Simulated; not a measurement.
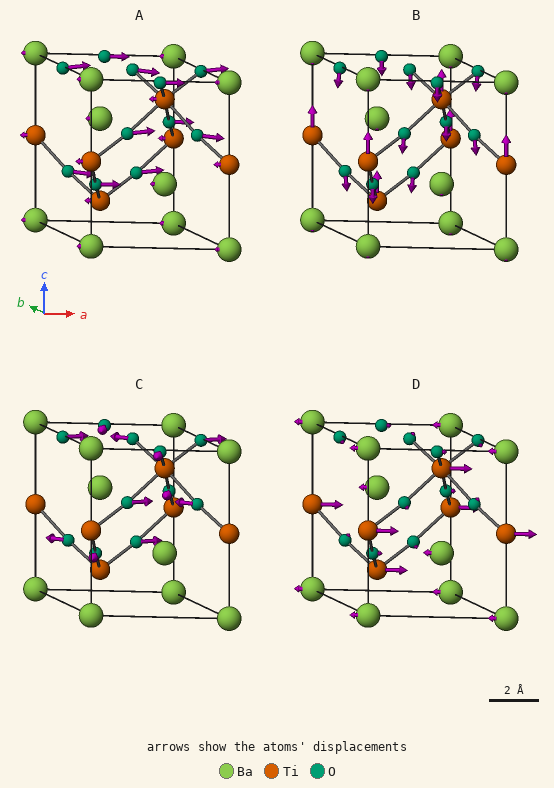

Four optical modes of a crystal of BaTiO$_{3}$ at 0.98 times its rest volume at the zone centre, in no order (one member of each degenerate set). Displacements are drawn as purple arrows; their common scale and sign are arbitrary. Style: ball-and-stick. Shown: the conventional cell (3 times the calculation's cell), from a free direction. Lengths and directions refer to the drawn axes. Only the shorter bonds are drawn.

These are results of an electronic-structure code, DFT PBE+U, scalar-relativistic, plane waves, PAW, not measurements. Settings: plane-wave cutoff 420 eV; k-point mesh 6 × 6 × 6; occupations fixed; U Ti 4.0 eV; no spin polarisation.

Frequencies are those without the non-analytic (LO–TO) term.

Rank the modes by frequency, softest first.

Answer. A (142 cm⁻¹), D (173 cm⁻¹), B (211 cm⁻¹), C (488 cm⁻¹). A, E: It stretches the shortest O–Ti bonds (1.92 Å); the kinetic energy is shared as O 79 %, Ba 11 %, Ti 10 %. D, E: It stretches the shortest O–Ti bonds (1.92 Å); the kinetic energy is shared as Ti 68 %, Ba 30 %, O 2 %. B, A₁: The kinetic energy is shared as Ti 66 %, O 32 %, Ba 2 %. C, A₁: The Ba atoms hardly move; it stretches short O–Ti bonds (1.92 Å).

Cost: the PBE+U phonon run behind this took 4 min of wall time on 2 threads of Arm Neoverse V1, with a peak memory of 1.2 GiB. Command: `dft run input.yaml --threads 2 --pin off --max-ram 7168MiB --backend cpu --events-out ev --progress --plain --runs-dir out`. The host was shared with other jobs. The program was a development build.
